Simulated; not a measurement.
Al4Ga4AgN8 (charge +1): nudged elastic band (part 2 of 2)

The same run, continued: Al4Ga4AgN8 (defect cell, 17 atoms in the cell, total charge +1); DFT PBE, scalar-relativistic, plane waves, PAW, no spin polarisation; cutoff 420 eV, 2×2×2 k-mesh, Gaussian smearing of 0.02 eV. The structure derives from a Materials Project entry. It belongs to a series of runs on one base structure; here: climbing-image band for the jump of Ag by 3.15 A.

Geometry of the input (Å; fractional positions):
```
1.5861  -2.7472  5.1428
1.5861  -2.7472  -5.1428
3.1722  5.4944  0.0000
Al 1.0085  0.0345  0.5395
Al 0.5172  0.4933  0.5068
Al 0.9993  -0.0026  -0.0115
Al 0.4948  0.4931  -0.0115
Ga 0.9776  0.3384  0.3252
Ga 0.4902  0.8514  0.3252
Ga 0.9118  0.4177  0.8255
Ga 0.4156  0.9204  0.8321
N  0.6890  0.6530  0.3372
N  0.1879  0.1516  0.3372
N  0.7272  0.6112  0.8346
N  0.2335  0.1148  0.8444
N  0.8077  0.2014  0.5055
N  0.3344  0.6876  0.5184
N  0.8066  0.1707  -0.0251
N  0.3081  0.6724  -0.0250
Ag 1.0337  0.7210  0.2517
```

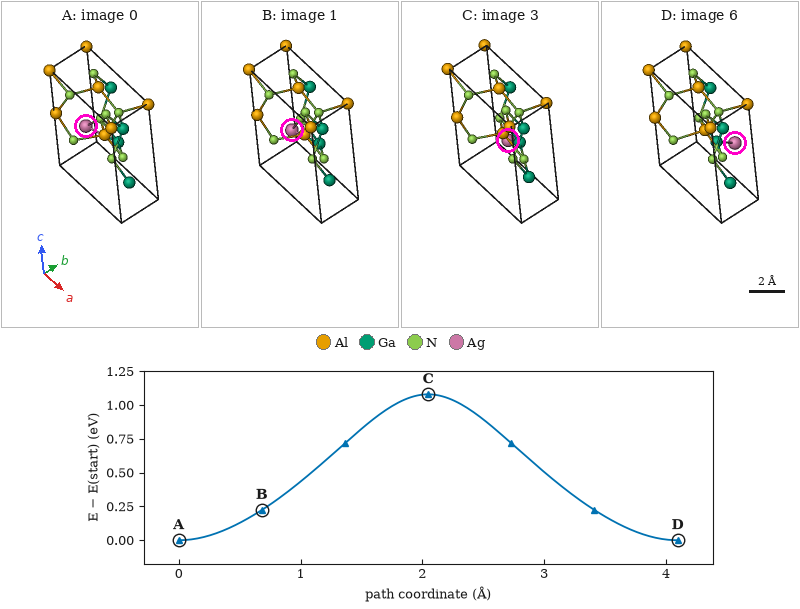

*Images of the last band (counted from 0; ball-and-stick, reduced simulation cell, seen slightly off an axis), with the moving atom and its periodic copies ringed, above the energy along the path; the line is a cubic interpolation that uses the forces.*

The highest image is number 3, 1.079 eV above the start and 1.079 eV above the end (the climbing image); start and end have the same energy. The path is 4.10 Å long, and Ag17 moves most (3.15 Å). The band converged in 10 iterations.

```
SCF converged after 6 iterations
Free energy (F): -27962.747235 eV
Harris-Foulkes:  -27962.747235 eV  (|F-HF|=3.82e-9)
Internal energy: -27962.747235 eV  (E = F + TS)
E sigma→0 (E₀):  -27962.747235 eV
Fermi energy:    12.391281 eV
--- Per-component energies (eV) ---
  E_band       = -200.870743
  E_kinetic    = 2160.557515
  E_local      = -13126.003409  (includes V_loc(G=0)·N_el)
  E_nonlocal   = 2199.804149
  E_hartree    = 6009.511112
  E_xc         = -1105.092420
  E_vxc        = -1200.799112  (∫ρ·V_xc dr)
  E_paw        = -14763.691541  (= ΣΔE_a)
  E_vpaw       = -2253.455093  (= ΣTr[D̂ρ^β])
  E_aug_tail   = 0.000614  (compensation charges beyond the density's cutoff)
  E_ewald      = -9337.833254
  E_smearing   = -0.000000  (= −TS)
  E_closure    = -0.000000  (closes the sum)
  E_deformation_potential = 19.320322  (in the stress; not in F)
  Σ components = -27962.747235   (vs F -27962.747235, Δ=0.00e0)
--- Forces (eV/Å), atoms counted from 1 ---
  atom   1  Al     0.03513994    -0.01754092    -0.00425392
  atom   2  Al     0.00238034     0.03920311    -0.00425319
  atom   3  Al     0.00912403     0.00527012     0.02044404
  atom   4  Al    -0.02642643    -0.01525864    -0.01945629
  atom   5  Ga     0.01065497     0.00615318    -0.01345962
  atom   6  Ga     0.00006072     0.00003457    -0.03440284
  atom   7  Ga    -0.00311915    -0.00848885    -0.01011458
  atom   8  Ga    -0.00891081     0.00154133    -0.01011299
  atom   9  N      0.00847007     0.00488989     0.03057843
  atom  10  N      0.03532540     0.02039497     0.01718325
  atom  11  N     -0.03252329    -0.00299298     0.00219309
  atom  12  N     -0.01885385    -0.02666943     0.00219270
  atom  13  N      0.00339417    -0.00774154     0.01288405
  atom  14  N     -0.00500665     0.00681105     0.01288390
  atom  15  N     -0.00144257    -0.00083219    -0.01701043
  atom  16  N     -0.00032886    -0.00018914     0.01259099
  atom  17  Ag    -0.00797630    -0.00460668     0.00212127
  max |Σ_I F_I| component: 3.83e-5 eV/Å
--- Band table (eV) ---
  k-point 0: bands = ["-81.0172", "-44.7695", "-44.5119", "-44.3940", "-5.0639", "-5.0106", "-4.8735", "-4.6274", "-4.5634", "-4.0823", "-3.9777", "-3.6264", "-3.5677", "-3.5470", "-3.3238", "-3.2601", "-3.0798", "-2.9084", "-2.8776", "-2.8321", "-2.8161", "-2.7900", "-2.7390", "-2.7073", "-2.6989", "-2.6666", "-2.6394", "-2.5828", "-2.1964", "-1.6347", "-1.4044", "-1.2622", "3.1543", "3.9671", "4.4862", "4.6030", "4.8667", "5.0179", "5.2368", "5.4330", "5.5690", "5.8094", "6.0015", "6.1262", "6.2850", "6.8329", "6.9429", "7.3386", "7.4463", "7.8366", "8.0216", "8.4132", "8.6203", "8.6485", "8.7745", "8.9892", "9.1076", "9.3418", "9.5979", "9.7739", "10.7934", "14.9724", "15.1978", "15.4373", "15.6811", "15.9205", "16.0004", "16.4686", "16.7688", "16.9852", "17.2814", "17.8049", "18.0454", "18.1690", "18.6143", "19.0374", "19.3179", "19.5690"]
  k-point 1: bands = ["-81.0172", "-44.7695", "-44.5119", "-44.3940", "-5.3635", "-4.9052", "-4.7015", "-4.6413", "-4.5246", "-3.9700", "-3.9015", "-3.7367", "-3.5646", "-3.5511", "-3.3218", "-3.2365", "-3.1167", "-2.9200", "-2.8975", "-2.8362", "-2.8098", "-2.7757", "-2.7417", "-2.7113", "-2.7014", "-2.6800", "-2.5370", "-2.2958", "-2.1756", "-1.8964", "-1.6885", "-1.3141", "3.3221", "4.1983", "4.3249", "4.4186", "4.7481", "4.8618", "5.1024", "5.3846", "5.5332", "5.8604", "6.3616", "6.6201", "6.7842", "6.9629", "7.2952", "7.3755", "7.4443", "7.5048", "8.0409", "8.1859", "8.2308", "8.4020", "8.4758", "8.7995", "9.2312", "9.5598", "9.7537", "9.8715", "10.4260", "14.3907", "14.9670", "15.1423", "15.3748", "15.7407", "15.9576", "16.8058", "17.2729", "17.4469", "17.4766", "17.9615", "18.3561", "18.4623", "18.6639", "18.9920", "19.0744", "19.4284"]
  k-point 2: bands = ["-81.0172", "-44.7695", "-44.5119", "-44.3940", "-5.5109", "-4.7933", "-4.7402", "-4.6564", "-4.5366", "-4.0644", "-3.7315", "-3.7246", "-3.5725", "-3.5343", "-3.3136", "-3.3066", "-3.0291", "-2.8961", "-2.8930", "-2.8362", "-2.8206", "-2.7820", "-2.7721", "-2.7127", "-2.6727", "-2.6460", "-2.5760", "-2.2365", "-2.2085", "-1.7102", "-1.5206", "-1.4412", "3.1032", "3.5369", "3.7186", "4.3020", "4.5466", "4.8618", "5.1530", "5.5817", "5.8714", "5.9312", "6.2477", "6.4317", "6.7297", "7.0479", "7.2829", "7.6343", "7.7255", "7.9881", "8.0356", "8.2795", "8.2933", "8.8880", "8.9309", "8.9556", "9.2235", "9.6798", "9.7331", "10.0266", "10.4668", "13.9892", "14.4090", "14.6659", "15.3035", "15.8241", "16.1717", "16.2889", "16.6490", "16.7597", "17.3441", "17.4785", "18.2009", "18.9381", "19.1267", "19.1549", "19.4191", "19.4594"]
  k-point 3: bands = ["-81.0172", "-44.7695", "-44.5119", "-44.3940", "-5.4819", "-4.8257", "-4.7384", "-4.6678", "-4.5363", "-4.0656", "-3.7375", "-3.7056", "-3.5670", "-3.5494", "-3.3100", "-3.3031", "-3.0440", "-2.9210", "-2.8961", "-2.8398", "-2.8314", "-2.7839", "-2.7823", "-2.7064", "-2.6728", "-2.6463", "-2.5484", "-2.2433", "-2.2223", "-1.6766", "-1.4589", "-1.4417", "3.0284", "3.7016", "3.7527", "4.2519", "4.5255", "4.6548", "4.9969", "5.3138", "6.0055", "6.0587", "6.4870", "6.4999", "6.7263", "6.9749", "7.4544", "7.7179", "7.7739", "8.0816", "8.1155", "8.2710", "8.5827", "8.6444", "8.6604", "9.0411", "9.0500", "9.5760", "9.6436", "10.1999", "10.2335", "14.1310", "14.5758", "14.8240", "14.9019", "15.6092", "15.8311", "16.5020", "16.5568", "17.1179", "17.8706", "17.9617", "18.2481", "18.4544", "18.5596", "18.8338", "19.3947", "19.7225"]
this run last wrote the band of iteration 10 to [file]
--- NEB band (7 images, 10 band iterations, 402 SCF iterations) ---
  forward barrier  = 1.079417 eV
  backward barrier = 1.079417 eV
  lagrangian_above_aufbau_ev (what the smearing adds, to first order; not taken off the barriers): saddle image +0.000000 eV, end points +0.000000 and +0.000000 eV
  climbing image's point = of an order that was not read
  energies are F+E_penalty+E_count in eV, relative to image 0
  image     s (Å)  Δ vs image 0  max|band force component| (eV/Å)
      0    0.0000      0.000000                                 —
      1    0.6827      0.223803                          2.095e-2
      2    1.3653      0.717229                          3.832e-2
  *   3    2.0480      1.079417                          3.920e-2
      4    2.7306      0.717230                          3.832e-2
      5    3.4132      0.223805                          1.941e-2
      6    4.0959     -0.000000                                 —
  climbing-image geometry (image 3):
  cell:  # Å, volume = 179.2731 Å³
    - [1.5861104024, -2.7472238034, 5.1427755738]
    - [1.5861104024, -2.7472238034, -5.1427755738]
    - [3.1722208049, 5.4944476068, 0.0]
  atoms:
    - { symbol: Al, position: [1.032555530114712, 0.01775492332845774, 0.5152588293116819] }
    - { symbol: Al, position: [0.4975042108536821, 0.48270347831953764, 0.5152590183299698] }
    - { symbol: Al, position: [0.9548016318201622, 0.017192048294181306, -0.028006496195760955] }
    - { symbol: Al, position: [0.5180672245536722, 0.4762253513867792, -0.005707147518549088] }
    - { symbol: Ga, position: [0.9352551144893445, 0.4052294068169441, 0.34048460473785547] }
    - { symbol: Ga, position: [0.5403052505652566, 0.823015700805074, 0.3633210958650865] }
    - { symbol: Ga, position: [0.9191061689426916, 0.4246745844049227, 0.8318181281617233] }
    - { symbol: Ga, position: [0.40714338818884316, 0.9127118375753405, 0.8318180179771848] }
    - { symbol: N, position: [0.7260177010978577, 0.6208514883141212, 0.34686928920403554] }
    - { symbol: N, position: [0.15378960116666127, 0.16983900236255747, 0.32362848812274125] }
    - { symbol: N, position: [0.7300853577247018, 0.618211669611325, 0.8360362938252927] }
    - { symbol: N, position: [0.21782451142497433, 0.10595099843442529, 0.8360361577366104] }
    - { symbol: N, position: [0.8299614380074753, 0.19526110428833493, 0.518224467669277] }
    - { symbol: N, position: [0.322963220122337, 0.6882629158480783, 0.5182244212845328] }
    - { symbol: N, position: [0.7864305607533729, 0.20750113932989422, -0.0060681048882244015] }
    - { symbol: N, position: [0.3297636921520357, 0.6552481011786835, -0.01498813629048737] }
    - { symbol: Ag, position: [1.2601699315222192, 0.9278292181013428, 0.18799857456703067] }
```

The last band as extended XYZ (Å, eV, eV/Å)
```
17
Lattice="1.5861 -2.7472 5.1428 1.5861 -2.7472 -5.1428 3.1722 5.4944 0.0000" Properties=species:S:1:pos:R:3:forces:R:3 image=0 energy=-27963.82665
Al    3.3658    0.0989    5.0094   -0.0127  -0.0089  -0.0186
Al    3.2105    0.0087    0.1232   -0.0068  -0.0026  -0.0138
Al    1.5445   -2.8012    5.1527   -0.0048   0.0093  -0.0150
Al    1.5304   -2.7773    0.0089    0.0049  -0.0089  -0.0167
Ga    3.1187   -1.8286    3.2871    0.0038  -0.0045  -0.0020
Ga    3.1593   -1.8988   -1.8576    0.0008   0.0073  -0.0004
Ga    4.7272    0.8833    2.5411    0.0029   0.0035   0.0062
Ga    4.7586    0.9013   -2.5959   -0.0039  -0.0018   0.0114
N     3.1983   -1.8341    0.1851    0.0011   0.0007  -0.0022
N     1.6084    0.9201    0.1866    0.0022   0.0006  -0.0026
N     4.7705    0.9087    0.5967   -0.0030   0.0015  -0.0091
N     3.2311    3.6829    0.6104    0.0080   0.0035   0.0139
N     3.2042    0.0052    3.1180    0.0021   0.0003   0.0062
N     3.2655    0.0408   -1.8167    0.0034  -0.0001   0.0187
N     1.4705   -2.8228    3.2704    0.0002   0.0020   0.0070
N     1.4756   -2.8310   -1.8735   -0.0009   0.0000   0.0107
Ag    3.5817   -3.4377    1.6079    0.0027  -0.0019   0.0062
17
Lattice="1.5861 -2.7472 5.1428 1.5861 -2.7472 -5.1428 3.1722 5.4944 0.0000" Properties=species:S:1:pos:R:3:forces:R:3 image=1 energy=-27963.60285
Al    3.3745    0.0056    5.0869    0.0524   0.0411  -0.0738
Al    3.2135    0.0159    0.0942    0.0143  -0.0669   0.0184
Al    1.5269   -2.8126    5.0017    0.0333  -0.0189   0.1108
Al    1.5342   -2.7569    0.1227   -0.0112  -0.0181  -0.0592
Ga    3.1702   -1.8400    3.0313   -0.0090  -0.0273   0.2286
Ga    3.2090   -1.9156   -1.6530   -0.0645  -0.0709  -0.1407
Ga    4.6975    0.9045    2.5437    0.0081  -0.0227  -0.0030
Ga    4.7369    0.9782   -2.6019    0.0098  -0.0337  -0.0130
N     3.2298   -1.8499    0.3783    0.0023  -0.0392  -0.1159
N     1.6074    0.8561    0.0382    0.0537  -0.0235   0.0825
N     4.7692    0.9009    0.5802   -0.0070  -0.0234   0.0161
N     3.2003    3.7173    0.6052    0.0258  -0.0288   0.0022
N     3.2309    0.0043    3.1890   -0.0013  -0.0070  -0.0589
N     3.2795    0.0215   -1.8531    0.0255  -0.0270   0.0294
N     1.4938   -2.7638    3.1288   -0.0248  -0.0357   0.0806
N     1.4699   -2.7870   -1.7779   -0.0202  -0.0251  -0.0633
Ag    3.7084   -3.8603    1.6396   -0.0872   0.4270  -0.0408
17
Lattice="1.5861 -2.7472 5.1428 1.5861 -2.7472 -5.1428 3.1722 5.4944 0.0000" Properties=species:S:1:pos:R:3:forces:R:3 image=2 energy=-27963.10942
Al    3.3520   -0.0563    5.1773    0.0969  -0.0229  -0.0513
Al    3.2002    0.0816    0.0720    0.0260  -0.0918  -0.0143
Al    1.5083   -2.8318    4.8869    0.0933  -0.0461   0.1006
Al    1.5423   -2.7523    0.1923   -0.0164  -0.0190  -0.0377
Ga    3.2000   -1.8337    2.7588    0.0127  -0.0549   0.0305
Ga    3.2896   -1.8558   -1.4987   -0.0191  -0.1774  -0.0879
Ga    4.6966    0.8990    2.5481   -0.0804  -0.0002  -0.0045
Ga    4.7359    0.9910   -2.5979    0.0203   0.0251  -0.0073
N     3.2412   -1.8170    0.5170    0.0273  -0.0548  -0.0155
N     1.5806    0.8519   -0.0491    0.0968  -0.0633   0.0811
N     4.7775    0.8974    0.5681   -0.0153  -0.0194  -0.0029
N     3.1781    3.7211    0.5975    0.0284  -0.0238   0.0331
N     3.2575   -0.0052    3.2490    0.0050  -0.0803  -0.0101
N     3.2611    0.0307   -1.8846    0.0382  -0.0761   0.0013
N     1.5319   -2.7520    3.0261   -0.0201  -0.0165   0.0496
N     1.5020   -2.7791   -1.7071    0.0042  -0.0127  -0.0365
Ag    3.8283   -4.3717    1.6980   -0.2977   0.7340  -0.0282
17
Lattice="1.5861 -2.7472 5.1428 1.5861 -2.7472 -5.1428 3.1722 5.4944 0.0000" Properties=species:S:1:pos:R:3:forces:R:3 image=4 energy=-27963.10942
Al    3.2569   -0.0166    5.2148   -0.0665   0.0684  -0.0143
Al    3.2134    0.1838    0.0345    0.0286   0.0953  -0.0513
Al    1.4739   -2.7723    4.8869    0.0068   0.1038   0.1006
Al    1.5598   -2.7826    0.1923   -0.0246  -0.0047  -0.0378
Ga    3.1842   -1.8063    2.7588   -0.0412   0.0384   0.0305
Ga    3.2099   -1.7176   -1.4987   -0.1632   0.0721  -0.0879
Ga    4.8123    0.8587    2.5448    0.0319   0.0050  -0.0073
Ga    4.7129    0.8707   -2.5947   -0.0404  -0.0695  -0.0045
N     3.2192   -1.7790    0.5170   -0.0338   0.0511  -0.0155
N     1.5281    0.9429   -0.0491   -0.0065   0.1155   0.0811
N     4.8116    0.8917    0.5975   -0.0064   0.0365   0.0331
N     3.1660    3.6887    0.5681   -0.0245  -0.0035  -0.0029
N     3.2433    0.0616    3.2582   -0.0468   0.0711   0.0013
N     3.2104    0.0765   -1.8938   -0.0670   0.0445  -0.0101
N     1.5549   -2.7917    3.0261   -0.0243  -0.0091   0.0496
N     1.5165   -2.8041   -1.7071   -0.0089   0.0100  -0.0364
Ag    4.4725   -5.4876    1.6980    0.4868  -0.6248  -0.0282
17
Lattice="1.5861 -2.7472 5.1428 1.5861 -2.7472 -5.1428 3.1722 5.4944 0.0000" Properties=species:S:1:pos:R:3:forces:R:3 image=5 energy=-27963.60285
Al    3.2067    0.0278    5.2369   -0.0508   0.0458   0.0184
Al    3.2782    0.1724   -0.0559    0.0618   0.0248  -0.0738
Al    1.4999   -2.7658    5.0017    0.0003   0.0382   0.1108
Al    1.5518   -2.7873    0.1227   -0.0213  -0.0007  -0.0592
Ga    3.1639   -1.8289    3.0313   -0.0282   0.0059   0.2286
Ga    3.1178   -1.7576   -1.6530   -0.0936  -0.0204  -0.1407
Ga    4.8017    0.8660    2.5409   -0.0243   0.0254  -0.0130
Ga    4.7181    0.8687   -2.5991   -0.0156   0.0184  -0.0030
N     3.1850   -1.7724    0.3783   -0.0328   0.0216  -0.1159
N     1.5451    0.9640    0.0382    0.0065   0.0582   0.0825
N     4.8194    0.9129    0.6052   -0.0121   0.0367   0.0022
N     3.1648    3.6798    0.5802   -0.0237   0.0056   0.0161
N     3.2445    0.0822    3.2897   -0.0106   0.0356   0.0294
N     3.2053    0.0487   -1.9538   -0.0067   0.0024  -0.0589
N     1.5256   -2.8189    3.1288   -0.0433  -0.0036   0.0806
N     1.4936   -2.8280   -1.7779   -0.0318  -0.0049  -0.0633
Ag    4.8555   -5.8471    1.6396    0.3262  -0.2890  -0.0408
17
Lattice="1.5861 -2.7472 5.1428 1.5861 -2.7472 -5.1428 3.1722 5.4944 0.0000" Properties=species:S:1:pos:R:3:forces:R:3 image=6 energy=-27963.82665
Al    3.1989    0.0288    5.2660   -0.0057  -0.0045  -0.0138
Al    3.3547    0.1182   -0.1333   -0.0140  -0.0065  -0.0186
Al    1.5186   -2.7563    5.1527    0.0056  -0.0088  -0.0150
Al    1.5322   -2.7804    0.0089   -0.0053   0.0087  -0.0167
Ga    3.1479   -1.8793    3.2871   -0.0020   0.0056  -0.0020
Ga    3.1074   -1.8090   -1.8576    0.0068  -0.0029  -0.0004
Ga    4.7459    0.9232    2.5469   -0.0035  -0.0025   0.0114
Ga    4.7146    0.9050   -2.6017    0.0045   0.0008   0.0062
N     3.1830   -1.8076    0.1851    0.0011   0.0006  -0.0022
N     1.6010    0.9329    0.1866    0.0016   0.0016  -0.0026
N     4.8051    0.9568    0.6104    0.0071   0.0052   0.0139
N     3.1722    3.6770    0.5967   -0.0002  -0.0033  -0.0091
N     3.2542    0.0604    3.3261    0.0016   0.0030   0.0187
N     3.1927    0.0251   -2.0248    0.0013   0.0017   0.0062
N     1.4628   -2.8096    3.2704    0.0018  -0.0009   0.0070
N     1.4583   -2.8010   -1.8735   -0.0005  -0.0008   0.0107
Ag    5.1581   -6.1682    1.6079   -0.0003   0.0033   0.0062
```

Summary

```csv
quantity,value
outcome,converged
"highest image above the start",1.079 eV
"highest image above the end",1.079 eV
electrons treated,122
wall time,2.5 min (CPU time 6.4 min)
peak memory,1.1 GiB
```

Notes

The k-point mesh may be coarse for a cell of this size, so the results may not be converged. The order of the saddle point was not checked.

Hardware: 4 threads of Arm Neoverse V1. The host was shared, and the program was a development build.
